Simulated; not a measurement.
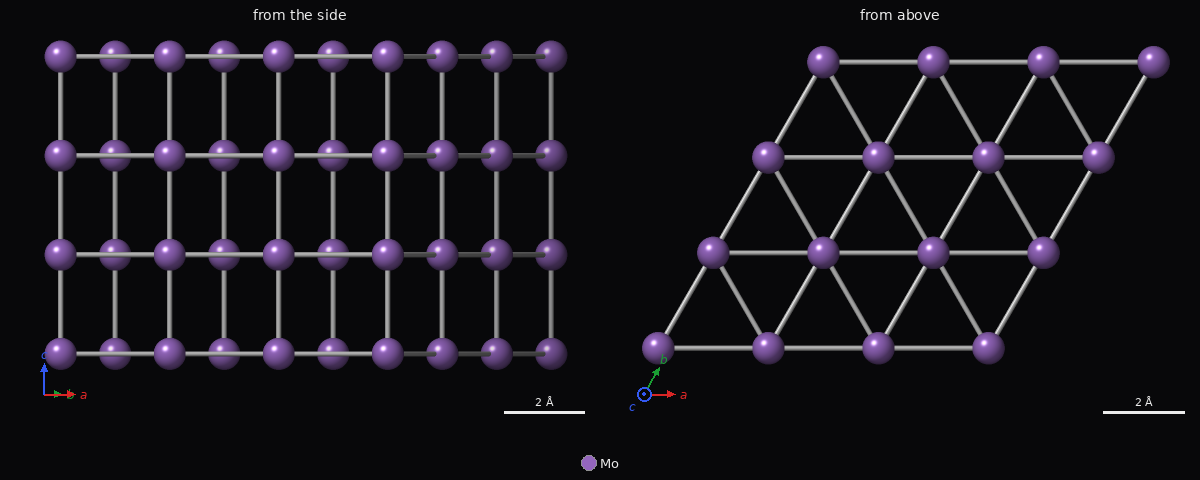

A ball-and-stick picture of a periodic slab, seen from the side and from above. The surface normal points up in side views; the vacuum is left out. 3×3 cells are drawn in the plane, with atoms at the edges repeated.

The cell holds 4 Mo.

Read the thickness off the scale bar.

About 7 Å from the lowest to the highest atom.

Write the layer sequence, upper face first.

Four planes: Mo / Mo / Mo / Mo.

Starting structure: a structure listed in the Materials Project. The crystal was then opened or pressed together across a cut. It was run through an electronic-structure code as a DFT input.

Cost: the PBEsol single point behind this (4 atoms in its input) took 23 s of wall time on 2 threads of Arm Neoverse V2, with a peak memory of 0.81 GiB. The host was shared with other jobs. The program was a development build.
